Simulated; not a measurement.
## Geometry relaxation, with input and output: HfRu (part 1 of 2)

HfRu (Pm-3m, 2 atoms in the cell), computed with DFT PBEsol, scalar-relativistic, plane waves, PAW, no spin polarisation.

The structure derives from an entry of the Crystallography Open Database. Figures and captions count atoms from 1; the log counts them from 0 in places.

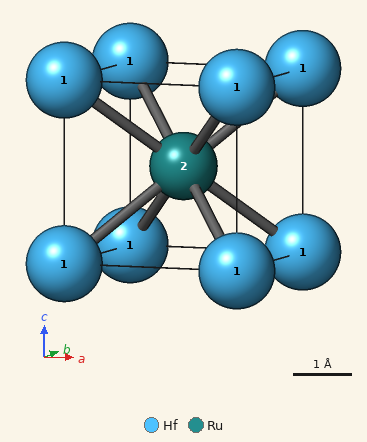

Fig. 1: The starting structure (ball-and-stick view of the cell of the calculation, seen slightly off an axis; atoms are numbered from 1 in the order of the input).

Key numbers

```tsv
quantity	value
outcome	converged
space group (tolerance 0.01 Å)	Pm-3m (221)
electrons treated	42
free energy	−21416.0491 eV
Fermi energy	23.236 eV
gap on the k-point mesh	none (metallic)
pressure	0.02 GPa
final volume	33.04 Å³
largest force (length of the vector) at the end	under 0.001 eV/Å
final cell	a = 3.209 Å, b = 3.209 Å, c = 3.209 Å, α = 90.00°, β = 90.00°, γ = 90.00°
hardware	1 thread of Intel Xeon (Sapphire Rapids), 64 GiB of memory available, shared host
wall time	26 s
peak memory	0.44 GiB
```

Remarks

Spin–orbit coupling is left out, which matters for Hf.

The input
```yaml
crystal:
  lattice:
    - [3.233, 0.0, 0.0]
    - [0.0, 3.233, 0.0]
    - [0.0, 0.0, 3.233]
  atoms:
    - { symbol: Hf, position: [0.0, 0.0, 0.0] }
    - { symbol: Ru, position: [0.5, 0.5, 0.5] }
basis:
  ecutwfc: 420
kpoints:
  mp_grid: { grid: [14, 14, 14] }
hamiltonian:
  xc: pbesol
scf:
  occupations: { method: gaussian, width: 0.1 }
output:
  forces: true
  stress: true
  eigenvalues: true
  write_density: true
  write_potential: true
  elf: true
  volumetric_format: npy
relax:
  adjacent_minimum: "off"
  f_tol: 0.005
  max_steps: 80
  cell: { stress_tol: 0.05 }
```

Run as:
```bash
dft run input.yaml --threads 1 --pin off --max-ram 2560MiB --backend cpu --events-out ev --progress --plain --runs-dir out
```

Output
```
Engine: dft, x86_64-unknown-linux-gnu
Pseudopotentials: kind: paw
Pseudopotential: Hf, paw, valence charge 26, recommended cutoff 420 eV (normal), Hf.paw
Pseudopotential: Ru, paw, valence charge 16, recommended cutoff 420 eV (normal), Ru.paw
Functional definition: PBEsol
  exchange = pbesol_x
  correlation = pbesol_c
Crystal: 2 atoms, lattice volume = 33.792 Å³
Basis set: ecut = 420 eV, 691 PW (Γ), exchange–correlation on 48×48×48 points (8 copies of the dense FFT grid, shifted against one another)
Bands: 26, of which v1, the nominal top of the filled ones, is band 21 counted from 1 (20 counted from 0)
Symmetry: 48 space group operations
Space group: Pm-3m (ITA 221), of the structure as read, at distance tolerance 3.2e-5 Å
k-points: 120 of 2744
Non-local potential: Hf, projectors of the file, l = 0: 3, l = 1: 2, l = 2: 2, l = 3: 3
Non-local potential: Ru, projectors of the file, l = 0: 3, l = 1: 2, l = 2: 2, l = 3: 1
PAW form: soft (Blöchl's): semilocal exchange-correlation on the pseudo side does not see the compensation charge
PAW frozen core: Hf, regenerated for the run's functional, and the local potential with it (the file was generated under x = pbe(κ = 0.804, μ = 0.2195149727645171), c = pbe(β = 0.06672455060314922))
PAW frozen core: Ru, regenerated for the run's functional, and the local potential with it (the file was generated under x = pbe(κ = 0.804, μ = 0.2195149727645171), c = pbe(β = 0.06672455060314922))
PAW one-centre angular grid: Hf, 590 points (default); XC on 64 Gauss nodes
PAW one-centre angular grid: Ru, 590 points (default); XC on 64 Gauss nodes
Initial density: superposition of atomic densities (neutral atoms: chi_scale 0, normalization atom), corrected by the library's trained network
Initial wavefunctions: pseudopotential atomic-orbital guess
Functional: x = pbesol(κ = 0.804, μ = 0.12345679012345678), c = pbesol(β = 0.046)
SCF iter   1: F=—  HF=-21416.057666 eV  |F-HF|=—  |Δ(HF+E_count)|=         —  Δρ=1.62e-2  dr2=1.56e-1  ethr=1.77e-3  ⟨swp⟩=5.2  Hψ=12467  notcnv=0
preconditioner: auto → Kerker (q_TF=auto, 2.829 Å⁻¹)  [metal: Δε(μ)=0.057 eV  Ē_g=14.914 eV  σ=0.100 eV  W_gap=0.31  n_scr=18 (ndim 8)  ℏωp=36.1 eV  f_vac=0.000  D(μ)=0.47/eV (n_scr^D=0)]
SCF iter   2: F=—  HF=-21416.043406 eV  |F-HF|=—  |Δ(HF+E_count)|=   1.43e-2  Δρ=7.82e-3  dr2=4.10e-2  ethr=3.72e-4  ⟨swp⟩=1.0  Hψ=4082  notcnv=0
SCF iter   3: F=—  HF=-21416.038390 eV  |F-HF|=—  |Δ(HF+E_count)|=   5.02e-3  Δρ=1.38e-3  dr2=7.29e-4  ethr=9.77e-5  ⟨swp⟩=1.9  Hψ=3199  notcnv=0  defer=4
SCF iter   4: F=—  HF=-21416.038367 eV  |F-HF|=—  |Δ(HF+E_count)|=   2.36e-5  Δρ=5.68e-4  dr2=1.79e-4  ethr=1.73e-6  ⟨swp⟩=2.3  Hψ=5500  notcnv=0  defer=4
SCF iter   5: F=—  HF=-21416.038141 eV  |F-HF|=—  |Δ(HF+E_count)|=   2.25e-4  Δρ=2.42e-4  dr2=1.29e-5  ethr=4.25e-7  ⟨swp⟩=2.0  Hψ=5394  notcnv=0  defer=4
SCF iter   6: F=—  HF=-21416.038126 eV  |F-HF|=—  |Δ(HF+E_count)|=   1.56e-5  Δρ=5.85e-5  dr2=4.62e-7  ethr=3.08e-8  ⟨swp⟩=2.0  Hψ=5455  notcnv=0  defer=6
SCF iter   7: F=—  HF=-21416.038126 eV  |F-HF|=—  |Δ(HF+E_count)|=   1.16e-7  Δρ=2.33e-5  dr2=1.70e-7  ethr=2.38e-10  ⟨swp⟩=10.8  Hψ=22662  notcnv=0
SCF iter   8: F=-21416.038126 eV  HF=-21416.038126 eV  |F-HF|=4.41e-9  |Δ(HF+E_count)|=   2.66e-9  Δρ=4.18e-6  dr2=3.27e-9  ethr=2.38e-10  ⟨swp⟩=7.0  Hψ=17933  notcnv=0
SCF 1 converged in 8 iterations: F = -21416.038126 eV  dr2 = 3.27e-9
  greatest PAW one-centre occupation: 0.999 electrons in one spin orbital (limit 2), on the Ru atom at site 1 (counted from 0), in its partial waves of l = 0
relax step   1: F+E_penalty+E_count = -21416.03812555 eV  Δ(F+E_penalty+E_count) = +0.000e0 eV  max|allowed force component| = 3.524e-29 eV/Å  Δτ_max = 0.0000 Å  P = -4.557 GPa  Ω = 33.792 Å³  (8 SCF iters, dr2 threshold 1.00e-7 eV, accepted)
Crystal: 2 atoms, lattice volume = 31.321 Å³
Basis set: ecut = 420 eV, 619 PW (Γ), exchange–correlation on 48×48×48 points (8 copies of the dense FFT grid, shifted against one another)
Initial density: handed on by an earlier stage of this run
Initial wavefunctions: those handed on with the density
iter 1 solved again at ethr=7.28e-4 eV; its pass at ethr=3.10e-3 eV (dr2=3.06e-1 eV) is discarded
SCF iter   1: F=—  HF=-21416.028236 eV  |F-HF|=—  |Δ(HF+E_count)|=         —  Δρ=2.30e-2  dr2=3.05e-1  ethr=7.28e-4  ⟨swp⟩=1.0  Hψ=14904  notcnv=0
preconditioner: auto → Kerker (q_TF=auto, 2.865 Å⁻¹)  [metal: Δε(μ)=0.040 eV  Ē_g=15.168 eV  σ=0.100 eV  W_gap=0.22  n_scr=18 (ndim 8)  ℏωp=37.5 eV  f_vac=0.000  D(μ)=0.38/eV (n_scr^D=0)]
SCF iter   2: F=—  HF=-21415.999091 eV  |F-HF|=—  |Δ(HF+E_count)|=   2.91e-2  Δρ=1.21e-2  dr2=9.22e-2  ethr=7.27e-4  ⟨swp⟩=1.9  Hψ=3299  notcnv=0
SCF iter   3: F=—  HF=-21415.986105 eV  |F-HF|=—  |Δ(HF+E_count)|=   1.30e-2  Δρ=2.16e-3  dr2=1.94e-3  ethr=2.20e-4  ⟨swp⟩=1.3  Hψ=3208  notcnv=0
SCF iter   4: F=—  HF=-21415.986056 eV  |F-HF|=—  |Δ(HF+E_count)|=   4.86e-5  Δρ=1.21e-3  dr2=2.12e-4  ethr=4.63e-6  ⟨swp⟩=2.0  Hψ=5587  notcnv=0
SCF iter   5: F=—  HF=-21415.985484 eV  |F-HF|=—  |Δ(HF+E_count)|=   5.73e-4  Δρ=4.09e-4  dr2=3.54e-5  ethr=5.06e-7  ⟨swp⟩=3.3  Hψ=5950  notcnv=0
SCF iter   6: F=—  HF=-21415.985475 eV  |F-HF|=—  |Δ(HF+E_count)|=   8.92e-6  Δρ=1.05e-4  dr2=1.03e-6  ethr=8.43e-8  ⟨swp⟩=2.1  Hψ=5385  notcnv=0
SCF iter   7: F=-21415.985474 eV  HF=-21415.985474 eV  |F-HF|=3.51e-8  |Δ(HF+E_count)|=   5.95e-7  Δρ=3.26e-5  dr2=1.71e-7  ethr=4.76e-10  ⟨swp⟩=10.3  Hψ=27127  notcnv=0
SCF 2 converged in 7 iterations: F = -21415.985474 eV  dr2 = 1.71e-7
relax step   2: F+E_penalty+E_count = -21415.98547420 eV  Δ(F+E_penalty+E_count) = +5.265e-2 eV  max|allowed force component| = 1.026e-29 eV/Å  Δτ_max = 0.0000 Å  P = +12.627 GPa  Ω = 31.321 Å³  energy of the carried Pulay correction = +9.628e-4 eV  (7 SCF iters, dr2 threshold 2.00e-7 eV, rejected (line search))
Crystal: 2 atoms, lattice volume = 33.100 Å³
iter 1 solved again at ethr=5.00e-4 eV; its pass at ethr=3.10e-3 eV (dr2=2.10e-1 eV) is discarded
SCF iter   1: F=—  HF=-21416.076116 eV  |F-HF|=—  |Δ(HF+E_count)|=         —  Δρ=1.84e-2  dr2=2.10e-1  ethr=5.00e-4  ⟨swp⟩=1.0  Hψ=14878  notcnv=0
preconditioner: auto → Kerker (q_TF=auto, 2.839 Å⁻¹)  [metal: Δε(μ)=0.080 eV  Ē_g=14.881 eV  σ=0.100 eV  W_gap=0.43  n_scr=18 (ndim 8)  ℏωp=36.5 eV  f_vac=0.000  D(μ)=0.47/eV (n_scr^D=0)]
SCF iter   2: F=—  HF=-21416.057391 eV  |F-HF|=—  |Δ(HF+E_count)|=   1.87e-2  Δρ=9.26e-3  dr2=5.86e-2  ethr=4.99e-4  ⟨swp⟩=1.0  Hψ=3120  notcnv=0
SCF iter   3: F=—  HF=-21416.049688 eV  |F-HF|=—  |Δ(HF+E_count)|=   7.70e-3  Δρ=1.68e-3  dr2=1.53e-3  ethr=1.40e-4  ⟨swp⟩=1.1  Hψ=3148  notcnv=0
SCF iter   4: F=—  HF=-21416.049649 eV  |F-HF|=—  |Δ(HF+E_count)|=   3.98e-5  Δρ=9.55e-4  dr2=1.36e-4  ethr=3.64e-6  ⟨swp⟩=2.0  Hψ=5495  notcnv=0
SCF iter   5: F=—  HF=-21416.049270 eV  |F-HF|=—  |Δ(HF+E_count)|=   3.79e-4  Δρ=3.15e-4  dr2=1.78e-5  ethr=3.24e-7  ⟨swp⟩=3.1  Hψ=5834  notcnv=0
SCF iter   6: F=—  HF=-21416.049256 eV  |F-HF|=—  |Δ(HF+E_count)|=   1.32e-5  Δρ=5.50e-5  dr2=6.42e-7  ethr=4.24e-8  ⟨swp⟩=2.0  Hψ=5500  notcnv=0
SCF iter   7: F=—  HF=-21416.049253 eV  |F-HF|=—  |Δ(HF+E_count)|=   3.72e-6  Δρ=1.81e-5  dr2=7.70e-8  ethr=1.53e-9  ⟨swp⟩=3.0  Hψ=6016  notcnv=0
SCF iter   8: F=—  HF=-21416.049253 eV  |F-HF|=—  |Δ(HF+E_count)|=   2.14e-8  Δρ=3.68e-6  dr2=4.10e-9  ethr=1.83e-10  ⟨swp⟩=2.0  Hψ=5012  notcnv=0
SCF iter   9: F=—  HF=-21416.049253 eV  |F-HF|=—  |Δ(HF+E_count)|=   2.00e-9  Δρ=9.67e-7  dr2=4.41e-10  ethr=9.77e-12  ⟨swp⟩=2.2  Hψ=4946  notcnv=0
SCF iter  10: F=-21416.049253 eV  HF=-21416.049253 eV  |F-HF|=1.82e-11  |Δ(HF+E_count)|=  2.55e-11  Δρ=2.15e-7  dr2=1.58e-11  ethr=1.00e-12  ⟨swp⟩=4.3  Hψ=15900  notcnv=0
SCF 3 converged in 10 iterations: F = -21416.049253 eV  dr2 = 1.58e-11
relax step   3: F+E_penalty+E_count = -21416.04925258 eV  Δ(F+E_penalty+E_count) = -1.113e-2 eV  max|allowed force component| = 3.445e-29 eV/Å  Δτ_max = 0.0000 Å  P = -0.395 GPa  Ω = 33.100 Å³  energy of the carried Pulay correction = +2.626e-4 eV  (10 SCF iters, accepted)
Crystal: 2 atoms, lattice volume = 33.035 Å³
iter 1 solved again at ethr=6.00e-7 eV; its pass at ethr=3.10e-3 eV (dr2=2.52e-4 eV) is discarded
SCF iter   1: F=—  HF=-21416.049407 eV  |F-HF|=—  |Δ(HF+E_count)|=         —  Δρ=6.43e-4  dr2=2.56e-4  ethr=6.00e-7  ⟨swp⟩=2.0  Hψ=13449  notcnv=0
preconditioner: auto → Kerker (q_TF=auto, 2.840 Å⁻¹)  [metal: Δε(μ)=0.011 eV  Ē_g=14.942 eV  σ=0.100 eV  W_gap=0.06  n_scr=18 (ndim 8)  ℏωp=36.5 eV  f_vac=0.000  D(μ)=0.58/eV (n_scr^D=0)]
SCF iter   2: F=—  HF=-21416.049386 eV  |F-HF|=—  |Δ(HF+E_count)|=   2.03e-5  Δρ=3.39e-4  dr2=7.75e-5  ethr=6.00e-7  ⟨swp⟩=1.0  Hψ=3120  notcnv=0
SCF iter   3: F=—  HF=-21416.049354 eV  |F-HF|=—  |Δ(HF+E_count)|=   3.24e-5  Δρ=6.09e-5  dr2=1.48e-6  ethr=1.85e-7  ⟨swp⟩=1.7  Hψ=3263  notcnv=0
SCF iter   4: F=—  HF=-21416.049354 eV  |F-HF|=—  |Δ(HF+E_count)|=   1.25e-7  Δρ=3.07e-5  dr2=1.41e-7  ethr=3.52e-9  ⟨swp⟩=2.0  Hψ=5528  notcnv=0
iter 5 did not close the SCF: its close was put off for the readings that it lacked (scf_convergence_deferred on its scf_iter line)
SCF iter   5: F=-21416.049354 eV  HF=-21416.049354 eV  |F-HF|=2.68e-8  |Δ(HF+E_count)|=   3.89e-7  Δρ=1.15e-5  dr2=3.45e-8  ethr=3.35e-10  ⟨swp⟩=3.1  Hψ=6149  notcnv=0
SCF iter   6: F=-21416.049354 eV  HF=-21416.049354 eV  |F-HF|=4.08e-9  |Δ(HF+E_count)|=   1.77e-9  Δρ=3.88e-6  dr2=4.71e-9  ethr=8.21e-11  ⟨swp⟩=5.9  Hψ=19859  notcnv=0
SCF 4 converged in 6 iterations: F = -21416.049354 eV  dr2 = 4.71e-9
relax step   4: F+E_penalty+E_count = -21416.04935374 eV  Δ(F+E_penalty+E_count) = -1.012e-4 eV  max|allowed force component| = 5.667e-29 eV/Å  Δτ_max = 0.0000 Å  P = +0.014 GPa  Ω = 33.035 Å³  energy of the carried Pulay correction = +2.873e-4 eV  (6 SCF iters, dr2 threshold 2.00e-7 eV, accepted)
Initial wavefunctions: pseudopotential atomic-orbital guess (no wavefunctions were taken with the density)
iter 1 solved again at ethr=4.15e-9 eV; its pass at ethr=3.10e-3 eV (dr2=1.74e-6 eV) is discarded
SCF iter   1: F=—  HF=-21416.049083 eV  |F-HF|=—  |Δ(HF+E_count)|=         —  Δρ=4.22e-5  dr2=1.04e-7  ethr=4.15e-9  ⟨swp⟩=3.8  Hψ=22255  notcnv=0
preconditioner: auto → Kerker (q_TF=auto, 2.840 Å⁻¹)  [metal: Δε(μ)=0.015 eV  Ē_g=14.940 eV  σ=0.100 eV  W_gap=0.09  n_scr=18 (ndim 8)  ℏωp=36.5 eV  f_vac=0.000  D(μ)=0.58/eV (n_scr^D=0)]
SCF iter   2: F=—  HF=-21416.049061 eV  |F-HF|=—  |Δ(HF+E_count)|=   2.18e-5  Δρ=2.64e-5  dr2=8.43e-8  ethr=2.47e-10  ⟨swp⟩=3.0  Hψ=6197  notcnv=0
SCF iter   3: F=—  HF=-21416.049061 eV  |F-HF|=—  |Δ(HF+E_count)|=   1.48e-8  Δρ=1.53e-5  dr2=2.08e-8  ethr=2.01e-10  ⟨swp⟩=2.1  Hψ=4515  notcnv=0
SCF iter   4: F=—  HF=-21416.049061 eV  |F-HF|=—  |Δ(HF+E_count)|=  2.26e-10  Δρ=2.41e-6  dr2=6.35e-10  ethr=4.96e-11  ⟨swp⟩=2.1  Hψ=5430  notcnv=0
SCF iter   5: F=—  HF=-21416.049061 eV  |F-HF|=—  |Δ(HF+E_count)|=  7.28e-11  Δρ=4.40e-7  dr2=1.73e-11  ethr=1.51e-12  ⟨swp⟩=2.0  Hψ=5413  notcnv=0
SCF iter   6: F=-21416.049061 eV  HF=-21416.049061 eV  |F-HF|=1.46e-11  |Δ(HF+E_count)|=  3.64e-12  Δρ=8.25e-8  dr2=2.77e-12  ethr=1.00e-12  ⟨swp⟩=6.0  Hψ=14936  notcnv=0
SCF 5 converged in 6 iterations: F = -21416.049061 eV  dr2 = 2.77e-12
relax step   5: F+E_penalty+E_count = -21416.04906116 eV  Δ(F+E_penalty+E_count) = +2.926e-4 eV  max|allowed force component| = 3.471e-29 eV/Å  Δτ_max = 0.0000 Å  P = +0.019 GPa  Ω = 33.035 Å³  stress off target by 1.86e-2 GPa  SCF on the basis re-selected at this cell (its energy is not comparable with the rows above)  (6 SCF iters)
```
